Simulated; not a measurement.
**Si$_{2}$Mo: density, localisation and related maps**

Input

```
crystal:
  lattice:
    - [4.5854715599, 0.0, 0.0]
    - [-2.29273578, 3.9711348592, 0.0]
    - [0.0, 0.0, 6.5797601]
  atoms:
    - { symbol: Si, position: [0.16387298, 0.83612702, 0.83333333] }
    - { symbol: Si, position: [0.32774596, 0.16387298, 0.16666667] }
    - { symbol: Si, position: [0.83612702, 0.67225404, 0.5] }
    - { symbol: Si, position: [0.83612702, 0.16387298, 0.83333333] }
    - { symbol: Si, position: [0.67225404, 0.83612702, 0.16666667] }
    - { symbol: Si, position: [0.16387298, 0.32774596, 0.5] }
    - { symbol: Mo, position: [0.5, 0.0, 0.5] }
    - { symbol: Mo, position: [0.0, 0.5, 0.16666667] }
    - { symbol: Mo, position: [0.5, 0.5, 0.83333333] }
basis:
  ecutwfc: 420
kpoints:
  mp_grid: { grid: [12, 12, 6] }
hamiltonian:
  xc: pbe
scf:
  occupations: { method: gaussian, width: 0.01 }
output:
  forces: true
  stress: true
  eigenvalues: true
  write_density: true
  write_potential: true
  elf: true
  volumetric_format: npy
relax:
  adjacent_minimum: "off"
  f_tol: 0.01
  max_steps: 80
  cell: { stress_tol: 0.05 }
```

Command:

```sh
dft run input.yaml --threads 1 --pin off --max-ram 2560MiB --backend cpu --events-out ev --progress --plain --runs-dir out
```

Below, planes, directions and counts refer to the conventional cell (a = 4.61 Å, b = 4.61 Å, c = 6.61 Å, α = 90.00°, β = 90.00°, γ = 120.00°).

The fields are those of the relaxed geometry.

Space group P6₂22; a cell that goes back to a database of computed crystals (as listed there, or changed since), not necessarily the ambient phase; started from the database_180 prototype, which need not be the ambient phase; computed without spin polarisation.

Theory: DFT PBE, scalar-relativistic, plane waves, PAW.

Core electrons are frozen (PAW), and the valence fields are smoothed inside the atomic spheres.

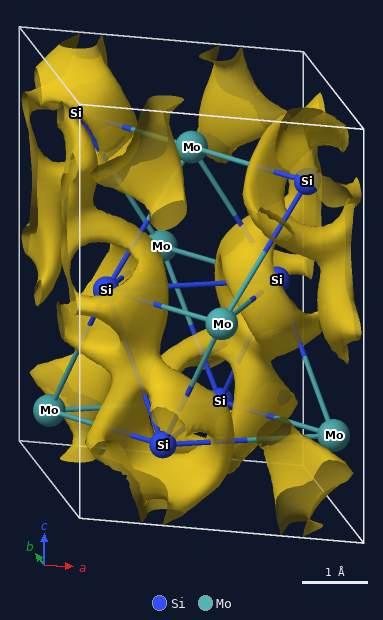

Figure 1. Isosurface of the electron localisation function at 0.65 (yellow), seen slightly off an axis. Only the valence region is drawn (cores and ρ < 0.01 e/Å³ removed). Sticks mark near contacts.

Where are the electrons localised?

Answer. The surface consists of channels that run through the cell in one direction, counted in one cell of 9 atoms. Any copies at cell faces, edges or corners count once. Along the contacts the grid gives the following. Si–Si (2.56 Å): the ELF peaks at about 0.70 between the atoms. Si–Mo (2.58 Å): the ELF peaks at about 0.70 in the valence shell of Si, 0.9 Å from its nucleus, and is about 0.40 at the midpoint.

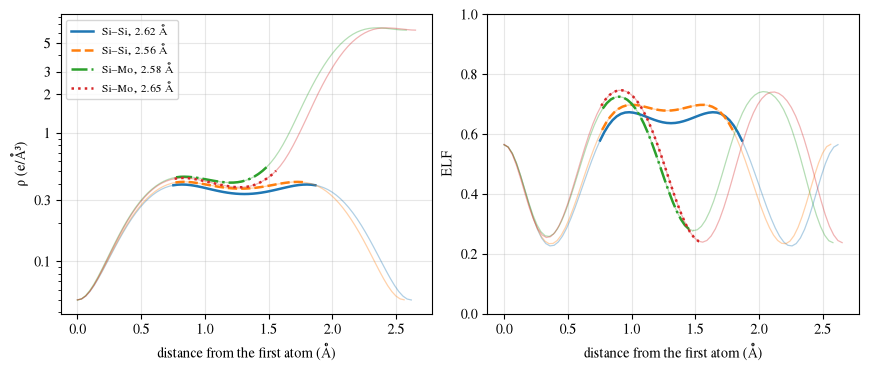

Figure 2. Valence pseudo-density and ELF along straight lines between neighbouring atoms. Thin, pale parts lie inside the atomic spheres.

What can be read from the curves?

Answer. Si–Si (2.62 Å): ρ at the midpoint is about 0.33 e/Å³; the ELF peaks at about 0.65 between the atoms.
Si–Si (2.56 Å): ρ at the midpoint is about 0.37 e/Å³; the ELF peaks at about 0.70 between the atoms.
Si–Mo (2.58 Å): ρ is about 0.42 e/Å³ halfway; the ELF peaks at about 0.70 in the valence shell of Si, 0.9 Å from its nucleus, and is about 0.40 at the midpoint.
Si–Mo (2.65 Å): the density is about 0.38 e/Å³ at the midpoint; the ELF peaks at about 0.75 in the valence shell of Si, 0.9 Å from its nucleus, and is about 0.40 at the midpoint.

Run time: the PBE cell relaxation behind this (9 atoms in its input) took 76 s of wall time on one thread of Intel Xeon 6975P-C (Granite Rapids), with a peak memory of 0.6 GiB. The host was shared with other jobs. The program was a development build.
